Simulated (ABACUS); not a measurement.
Run report: TiMo, geometry relaxation (part 3 of 3)

The same run, continued: TiMo (Cmmm, 2 atoms in the cell); Kohn-Sham DFT of a periodic cell, PBE, PseudoDojo NC SR 0.4.1 PBE standard, no spin polarisation (ABACUS 3.10.1); cutoff 1142.88 eV, 7×7×4 k-mesh, fermi-dirac of 0.05 eV. The structure derives from a Materials Project entry. It belongs to a series of runs on one base structure; here: pressure_kbar = 0.

Geometry of the input (Å; fractional positions):
```
1.5936  -2.3604  0.0000
1.5936  2.3604  0.0000
0.0000  0.0000  4.2507
Mo 0.0000  0.0000  0.0000
Ti 0.5000  0.5000  0.5000
```

**The program's output, continued**
```
 Relaxation is not converged yet!
CARTESIAN COORDINATES ( UNIT =       5.381927968300 Bohr ).
    atom                   x                   y                   z     mag                  vx                  vy                  vz
tauc_Mo1            0.0000000000        0.0000000000        0.0000000000  0.0000        0.0000000000        0.0000000000        0.0000000000
tauc_Ti1            0.5543386573        0.0000000000        0.7637300223  0.0000        0.0000000000        0.0000000000        0.0000000000

                          Volume (Bohr^3) = 215.799656
                             Volume (A^3) = 31.978172

 Lattice vectors: (Cartesian coordinate: in unit of a_0)
            +0.554339           -0.817452           +0.000000
            +0.554339           +0.817452           +0.000000
            +0.000000           +0.000000           +1.527460
 Reciprocal vectors: (Cartesian coordinate: in unit of 2 pi/a_0)
            +0.901976           -0.611657           +0.000000
            +0.901976           +0.611657           -0.000000
            -0.000000           -0.000000           +0.654682

 -------------------------------------------
 STEP OF RELAXATION : 3
 -------------------------------------------

[... set-up of the moved cell ...]

 PW ALGORITHM --------------- ION=   3  ELEC=   1--------------------------------
 Notice: Threshold on eigenvalues was too large.
 hsover_error=0.260000 > DRHO=0.000052
 Origin diag ethr = 0.010000
 New diag ethr = 0.000000

 Density error is 0.000012387594
                          Error Threshold = 0.000000201158
----------------------------------------------------------
     Energy           Rydberg                 eV
----------------------------------------------------------
 E_KohnSham     -259.2819758999      -3527.7122609367
 E_Harris       -259.2818269573      -3527.7102344691
 E_Fermi        1.2707889020         17.2899700220
----------------------------------------------------------

[... 4 further cycles ...]
 PW ALGORITHM --------------- ION=   3  ELEC=   6--------------------------------

 Density error is 0.000000002995
                          Error Threshold = 0.000000000047
----------------------------------------------------------
     Energy           Rydberg                 eV
----------------------------------------------------------
 E_KohnSham     -259.2819826285      -3527.7123524851
 E_KS(sigma->0) -259.2813697857      -3527.7040143308
 E_Harris       -259.2819990149      -3527.7125754326
 E_band         -14.9843235265       -203.8721806357
 E_one_elec     -57.2597128973       -779.0583612480
 E_Hartree      41.6151434607        566.2030741536
 E_xc           -38.1293539215       -518.7764743916
 E_Ewald        -205.5068335848      -2796.0639146906
 E_entropy(-TS) -0.0012256856        -0.0166763085
 E_descf        0.0000000000         0.0000000000
 E_exx          0.0000000000         0.0000000000
 E_Fermi        1.2708603042         17.2909414990
----------------------------------------------------------

 charge density convergence is achieved
 final etot is -3527.71235248506 eV
 EFERMI = 17.29094149900 eV

 STATE ENERGY(eV) AND OCCUPATIONS    NSPIN == 1
[... levels at 12 further k points ...]

------------------------------------------------------------------------------------------
 TOTAL-FORCE (eV/Angstrom)
------------------------------------------------------------------------------------------
                       Mo1         0.0000000000         0.0000000000         0.0000000000
                       Ti1         0.0000000000         0.0000000000         0.0000000000
------------------------------------------------------------------------------------------

----------------------------------------------------------------
 TOTAL-STRESS (KBAR)
----------------------------------------------------------------
        -5.0287290618        -0.0000000000         0.0000000000
         0.0000000000         2.0190365610         0.0000000000
         0.0000000000         0.0000000000        -3.6638157549
----------------------------------------------------------------
 TOTAL-PRESSURE: -2.224503 KBAR

 Largest gradient in force is 0.000000 eV/A.
 Threshold is 0.010000 eV/A.

 Largest gradient in stress is 4.243539 kbar.
 Threshold is 1.000000 kbar.

 Relaxation is not converged yet!
CARTESIAN COORDINATES ( UNIT =       5.381927968300 Bohr ).
    atom                   x                   y                   z     mag                  vx                  vy                  vz
tauc_Mo1            0.0000000000        0.0000000000        0.0000000000  0.0000        0.0000000000        0.0000000000        0.0000000000
tauc_Ti1            0.5534166403        0.0000000000        0.7630786348  0.0000        0.0000000000        0.0000000000        0.0000000000

                          Volume (Bohr^3) = 215.799656
                             Volume (A^3) = 31.978172

 Lattice vectors: (Cartesian coordinate: in unit of a_0)
            +0.553417           -0.819513           +0.000000
            +0.553417           +0.819513           +0.000000
            +0.000000           +0.000000           +1.526157
 Reciprocal vectors: (Cartesian coordinate: in unit of 2 pi/a_0)
            +0.903478           -0.610119           +0.000000
            +0.903478           +0.610119           -0.000000
            -0.000000           -0.000000           +0.655240

 -------------------------------------------
 STEP OF RELAXATION : 4
 -------------------------------------------

[... set-up of the moved cell ...]

 PW ALGORITHM --------------- ION=   4  ELEC=   1--------------------------------
 Notice: Threshold on eigenvalues was too large.
 hsover_error=0.260000 > DRHO=0.000077
 Origin diag ethr = 0.010000
 New diag ethr = 0.000000

 Density error is 0.000080456797
                          Error Threshold = 0.000000297183
----------------------------------------------------------
     Energy           Rydberg                 eV
----------------------------------------------------------
 E_KohnSham     -259.2819842780      -3527.7123749267
 E_Harris       -259.2540660972      -3527.3325285911
 E_Fermi        1.2703219040         17.2836161884
----------------------------------------------------------

[... 5 further cycles ...]
 PW ALGORITHM --------------- ION=   4  ELEC=   7--------------------------------

 Density error is 0.000000000128
                          Error Threshold = 0.000000000045
----------------------------------------------------------
     Energy           Rydberg                 eV
----------------------------------------------------------
 E_KohnSham     -259.2819935810      -3527.7125015007
 E_KS(sigma->0) -259.2813808120      -3527.7041643507
 E_Harris       -259.2820190155      -3527.7128475552
 E_band         -14.9829693222       -203.8537557414
 E_one_elec     -57.2803552580       -779.3392149726
 E_Hartree      41.6266525355        566.3596631493
 E_xc           -38.1301029072       -518.7866648636
 E_Ewald        -205.4969624134      -2795.9296105137
 E_entropy(-TS) -0.0012255380        -0.0166743001
 E_descf        0.0000000000         0.0000000000
 E_exx          0.0000000000         0.0000000000
 E_Fermi        1.2707607921         17.2895875680
----------------------------------------------------------

 charge density convergence is achieved
 final etot is -3527.71250150074 eV
 EFERMI = 17.28958756797 eV

 STATE ENERGY(eV) AND OCCUPATIONS    NSPIN == 1
 1/12 kpoint (Cartesian) = 0.00000 0.00000 0.00000 (2807 pws)
       1     -43.036213       0.010204
       2     -39.024830       0.010204
       3     -17.300991       0.010204
       4     -16.789871       0.010204
       5     -16.620462       0.010204
       6     -15.079126       0.010204
       7     -15.062372       0.010204
       8     -14.989330       0.010204
       9      11.033600       0.010204
      10      13.574282       0.010204
      11      15.646470       0.010204
      12      17.131296       0.009791
      13      17.368325       0.001750
      14      18.286275       0.000000
      15      19.622032       0.000000
      16      19.788771       0.000000
      17      20.145596       0.000000

 2/12 kpoint (Cartesian) = 0.12907 -0.08716 0.00000 (2795 pws)
       1     -43.017172       0.040816
       2     -39.011697       0.040816
       3     -17.253449       0.040816
       4     -16.893508       0.040816
       5     -16.679485       0.040816
       6     -15.145910       0.040816
       7     -15.101304       0.040816
       8     -15.023440       0.040816
       9      11.619787       0.040816
      10      14.065398       0.040816
      11      15.670408       0.040816
      12      16.929809       0.040786
      13      17.389957       0.004834
      14      18.215444       0.000000
      15      18.427834       0.000000
      16      19.622498       0.000000
      17      19.708318       0.000000

 3/12 kpoint (Cartesian) = 0.25814 -0.17432 0.00000 (2812 pws)
       1     -42.974096       0.040816
       2     -38.982069       0.040816
       3     -17.202592       0.040816
       4     -17.141276       0.040816
       5     -16.726586       0.040816
       6     -15.371746       0.040816
       7     -15.156275       0.040816
       8     -15.056228       0.040816
       9      13.038372       0.040816
      10      14.907191       0.040816
      11      15.817605       0.040816
      12      16.088070       0.040816
      13      17.107351       0.039777
      14      17.400137       0.004031
      15      19.161353       0.000000
      16      19.530491       0.000000
      17      20.102833       0.000000

 4/12 kpoint (Cartesian) = 0.38721 -0.26148 0.00000 (2810 pws)
       1     -42.939249       0.040816
       2     -38.958187       0.040816
       3     -17.457640       0.040816
       4     -17.044877       0.040816
       5     -16.748068       0.040816
       6     -15.553644       0.040816
       7     -15.206591       0.040816
       8     -15.076925       0.040816
       9      14.026504       0.040816
      10      15.315418       0.040816
      11      15.387396       0.040816
      12      16.165668       0.040816
      13      17.016058       0.040645
      14      17.301024       0.018084
      15      19.068208       0.000000
      16      19.918269       0.000000
      17      20.488891       0.000000

 5/12 kpoint (Cartesian) = 0.25814 0.00000 0.00000 (2791 pws)
       1     -42.992696       0.020408
       2     -38.995721       0.020408
       3     -17.170685       0.020408
       4     -16.996204       0.020408
       5     -16.787392       0.020408
       6     -15.234704       0.020408
       7     -15.157056       0.020408
       8     -15.097044       0.020408
       9      12.543108       0.020408
      10      14.892258       0.020408
      11      15.402851       0.020408
      12      16.798753       0.020407
      13      18.012017       0.000000
      14      18.087370       0.000000
      15      18.160836       0.000000
      16      18.398519       0.000000
      17      20.053355       0.000000

 6/12 kpoint (Cartesian) = 0.38721 -0.08716 0.00000 (2788 pws)
       1     -42.951382       0.040816
       2     -38.967017       0.040816
       3     -17.238452       0.040816
       4     -17.065905       0.040816
       5     -16.885132       0.040816
       6     -15.408037       0.040816
       7     -15.204774       0.040816
       8     -15.162566       0.040816
       9      13.939075       0.040816
      10      15.199162       0.040816
      11      16.001533       0.040816
      12      16.143234       0.040816
      13      17.153565       0.038295
      14      17.731296       0.000006
      15      18.171700       0.000000
      16      19.466045       0.000000
      17      20.402317       0.000000

[... levels at 6 further k points ...]

------------------------------------------------------------------------------------------
 TOTAL-FORCE (eV/Angstrom)
------------------------------------------------------------------------------------------
                       Mo1         0.0000000000         0.0000000000         0.0000000000
                       Ti1         0.0000000000         0.0000000000         0.0000000000
------------------------------------------------------------------------------------------

----------------------------------------------------------------
 TOTAL-STRESS (KBAR)
----------------------------------------------------------------
        -1.8225432396         0.0000000000         0.0000000000
         0.0000000000        -2.7778572903         0.0000000000
         0.0000000000         0.0000000000        -2.7733309170
----------------------------------------------------------------
 TOTAL-PRESSURE: -2.457910 KBAR

 Largest gradient in force is 0.000000 eV/A.
 Threshold is 0.010000 eV/A.

 Largest gradient in stress is 0.635367 kbar.
 Threshold is 1.000000 kbar.

 Relaxation is converged!

 --------------------------------------------
 !FINAL_ETOT_IS -3527.7125015007422917 eV
 --------------------------------------------
```

**Trajectory as extended XYZ (Å, eV, eV/Å), 4 frames, from step=0 to step=3**
```
2
Lattice="1.5936 -2.3604 0.0000 1.5936 2.3604 0.0000 0.0000 0.0000 4.2507" Properties=species:S:1:pos:R:3:forces:R:3 step=0 energy=-3527.70497 pressure_GPa=-0.30
Mo    0.0000    0.0000    0.0000    0.0000   0.0000   0.0000
Ti    1.5936    0.0000    2.1254    0.0000   0.0000   0.0000
2
Lattice="1.5859 -2.3438 0.0000 1.5859 2.3438 0.0000 0.0000 0.0000 4.3016" Properties=species:S:1:pos:R:3:forces:R:3 step=1 energy=-3527.71096 pressure_GPa=-0.28
Mo    0.0000    0.0000    0.0000    0.0000   0.0000   0.0000
Ti    1.5859    0.0000    2.1508    0.0000   0.0000   0.0000
2
Lattice="1.5788 -2.3281 0.0000 1.5788 2.3281 0.0000 0.0000 0.0000 4.3502" Properties=species:S:1:pos:R:3:forces:R:3 step=2 energy=-3527.71235 pressure_GPa=-0.22
Mo    0.0000    0.0000    0.0000    0.0000   0.0000   0.0000
Ti    1.5788    0.0000    2.1751    0.0000   0.0000   0.0000
2
Lattice="1.5761 -2.3340 0.0000 1.5761 2.3340 0.0000 0.0000 0.0000 4.3465" Properties=species:S:1:pos:R:3:forces:R:3 step=3 energy=-3527.71250 pressure_GPa=-0.25
Mo    0.0000    0.0000    0.0000    0.0000   0.0000   0.0000
Ti    1.5761    0.0000    2.1732    0.0000   0.0000   0.0000
```

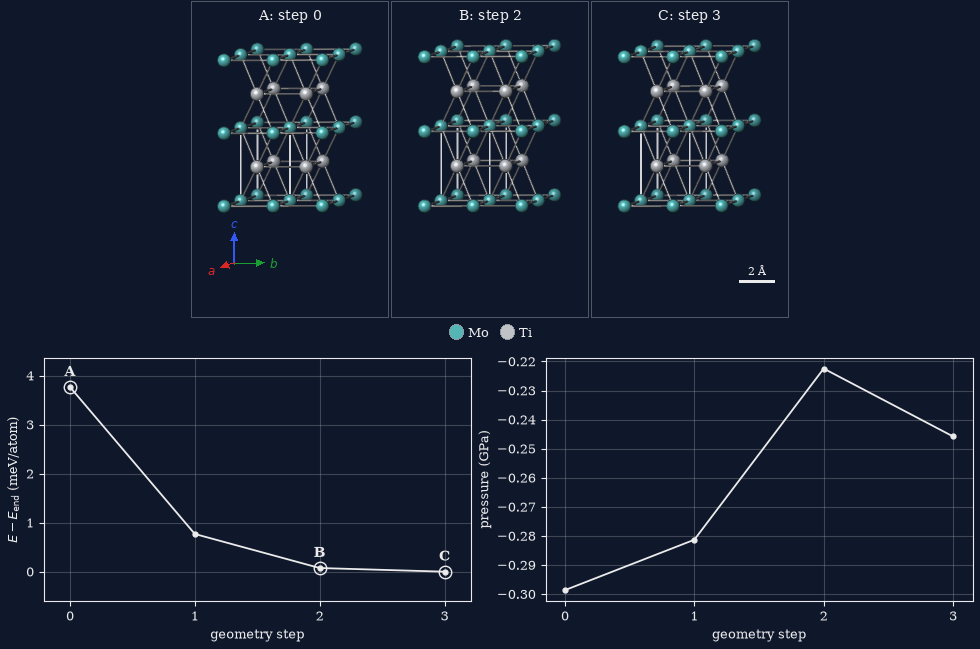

Figure 1. Frames of the relaxation (ball-and-stick view of the cell of the calculation, repeated 2 × 2 × 2, seen slightly off an axis) above the curves, on which the letters mark them (steps are counted from 0).

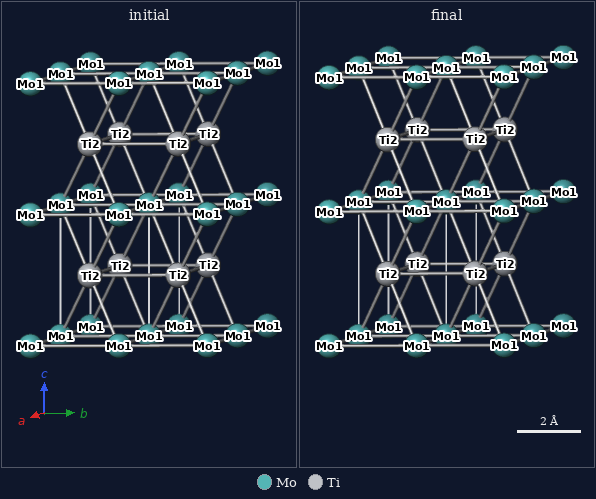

Figure 2. Before (left) and after (right) the relaxation, at one scale (ball-and-stick view of the cell of the calculation, repeated 2 × 2 × 2, seen slightly off an axis). The energy falls by 3.8 meV per atom in 3 geometry steps. All forces vanish by symmetry, so only the cell relaxes. Pressure: −0.30 GPa at the start and −0.25 GPa at the end. No atom moves by more than 0.005 Å relative to the cell. The drawn cell changes at constant volume: a = b 2.848 → 2.816 Å (−1.1 %), c 4.251 → 4.346 Å (+2.3 %). Distances before and after: Ti2–Ti2 2.848 → 2.816 Å, Mo1–Mo1 2.848 → 2.816 Å, Mo1–Ti2 2.656 → 2.685 Å. The space group stays Cmmm (No. 65). (Atoms are counted from 1 in the order of the input.)

**Summary**

```tsv
quantity	value
outcome	converged
space group (tolerance 0.01 Å)	Cmmm (65)
electrons treated	26
free energy	−3527.7125 eV
Fermi energy	17.290 eV
gap on the k-point mesh	none (metallic)
pressure	−0.25 GPa
final volume	31.98 Å³
largest force (length of the vector) at the end	under 0.001 eV/Å
final cell	a = 2.816 Å, b = 2.816 Å, c = 4.346 Å, α = 90.00°, β = 90.00°, γ = 111.94°
wall time	17 s (CPU time 68 s)
peak memory	0.36 GiB
```

Hardware: 4 MPI ranks of AMD EPYC 9R45 (Zen 5). The host was shared with other jobs.
